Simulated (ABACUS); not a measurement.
## A series of single points on Zr

System: Zr (2 atoms in the cell).
Method: Kohn-Sham DFT of a periodic cell, PBE, PseudoDojo NC SR 0.4.1 PBE standard, no spin polarisation (ABACUS 3.10.1).

The 7 runs differ only in the geometry, by an even scaling of the cell at fixed fractional positions. The structure derives from an entry of the Crystallography Open Database.

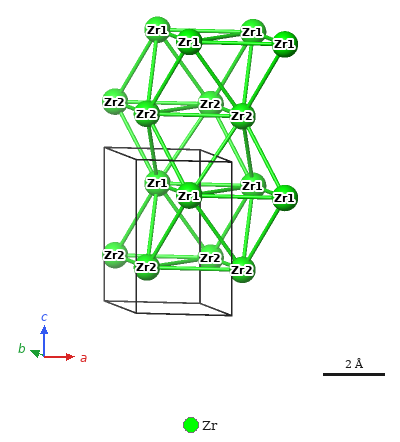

Figure 1. The structure of run 4 (ball-and-stick view of the cell of the calculation, repeated 2 × 2 × 2, seen slightly off an axis; atoms are numbered from 1 in the order of the input).

## Input file of run 4
```
INPUT_PARAMETERS
suffix              Zr
calculation         scf
basis_type          lcao
pseudo_dir          ./
orbital_dir         ./
symmetry            1
dft_functional      pbe
ecutwfc             100
pseudo_rcut         10
nspin               1
nbands              16
ks_solver           genelpa
smearing_method     fd
smearing_sigma      0.00367493
scf_thr             1e-07
scf_nmax            100
mixing_type         broyden
mixing_beta         0.7
cal_force           1
cal_stress          1
out_mul             1
```

## File STRU of run 4
```
ATOMIC_SPECIES
Zr 91.2240 Zr.upf

NUMERICAL_ORBITAL
Zr_confined-atom_8au_3s2p2d1f.orb

LATTICE_CONSTANT
1.8897261246

LATTICE_VECTORS
3.2320000000 0.0000000000 0.0000000000
-1.6160000000 2.7989941050 0.0000000000
0.0000000000 0.0000000000 5.1470000000

ATOMIC_POSITIONS
Direct

Zr
0.0
2
0.6666666667 0.3333333333 0.7500000000 1 1 1
0.3333333333 0.6666666667 0.2500000000 1 1 1
```

## File KPT of run 4
```
K_POINTS
0
Gamma
9 9 5 0 0 0
```

Command:
```bash
OMP_NUM_THREADS=1 mpirun -np 4 abacus > log
```

Run 2 differs from it as follows:
```diff
-3.2320000000 0.0000000000 0.0000000000
--1.6160000000 2.7989941050 0.0000000000
-0.0000000000 0.0000000000 5.1470000000
+3.1883189697 0.0000000000 0.0000000000
+-1.5941594848 2.7611652231 0.0000000000
+0.0000000000 0.0000000000 5.0774374186
```

## Results, with one run withheld

```tsv
run	volume per atom (Å³)	free energy per atom, from the lowest run given (meV)	pressure (GPa)
1	21.884	34.31	7.42
2	22.350	?	?
3	22.815	5.08	2.77
4	23.281	0.00	0.74
5	23.746	0.61	−1.13
6	24.212	6.43	−2.84
7	24.678	16.97	−4.40
```

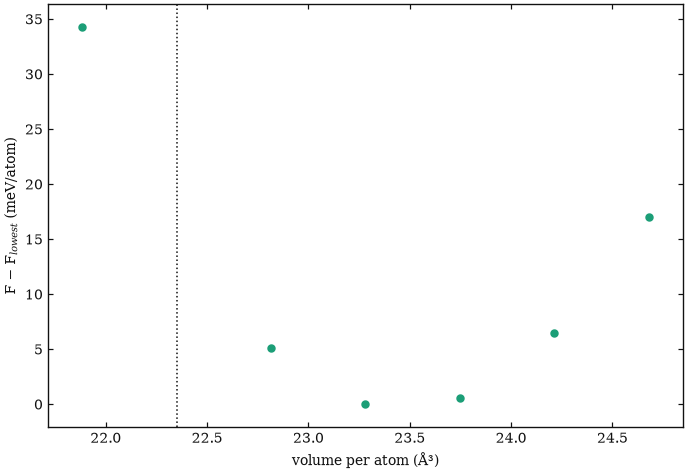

Figure 2. Free energy per atom of the runs given; the dotted line marks run 2.

Estimate the energy of run 2 from the others.

A cubic polynomial in V^(−2/3) (the Birch–Murnaghan form), fitted to the 6 runs given, misses them by at most 0.01 meV per atom. With x = V^(−2/3) − 0.12221 Å⁻², it reads F = −0.36229 + 387.75 x + 1.0483e+06 x² − 2.4612e+06 x³ (meV per atom). At run 2 it gives 16.30 meV per atom, and the run itself gives 16.31. The slope of the fit gives a pressure −dF/dV of 5.00 GPa there, and the run prints 4.99 GPa. The fit has its minimum at 23.460 Å³ per atom, where V d²F/dV² gives 94.9 GPa. Cell shape and fractional positions are held, so this is the stiffness under even scaling; the relaxed bulk modulus wasn't computed.

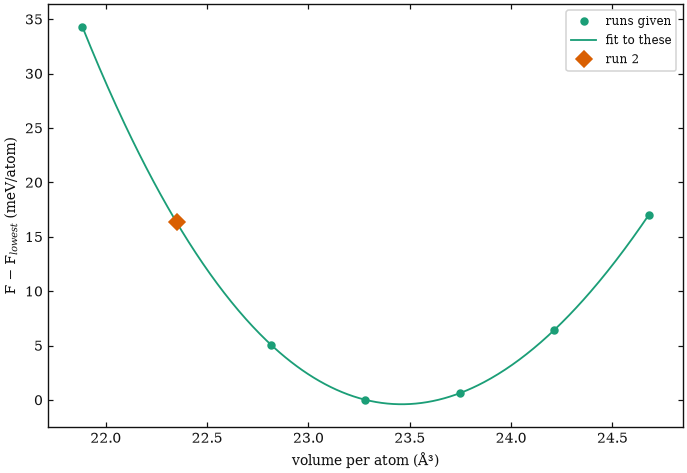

Figure 3. The fit and the withheld run.

## Some lines of the output (run 2)
```
[...]
                          Volume (Bohr^3) = 301.644
                             Volume (A^3) = 44.699
 E_Fermi        1.1056600755         15.0432770774
 E_Fermi        1.0904016039         14.8356749217
 E_Fermi        1.0898715088         14.8284626081
 E_Fermi        1.0898319267         14.8279240653
 E_Fermi        1.0898227984         14.8277998680
 E_Fermi        1.0898232513         14.8278060307
 E_KS(sigma->0) -202.4765370776      -2754.8346155641
 E_Fermi        1.0898232930         14.8278065986
 final etot is -2754.8430336 eV
 EFERMI = 14.827806599 eV
 TOTAL-PRESSURE: 49.942678 KBAR
 !FINAL_ETOT_IS -2754.8430335632979222 eV
```

Notes: Points of doubt noted for this run: home made orbitals.

Wall times with 2 atoms in the input: PBE single point, 4.8 s; PBE equation of state (6 runs), 4.9 to 5.5 s each. They ran on 4 MPI ranks of Intel Xeon Platinum 8581C (Emerald Rapids). The times give a sense of scale, and aren't a controlled comparison. The hosts were shared, so the times are rough.
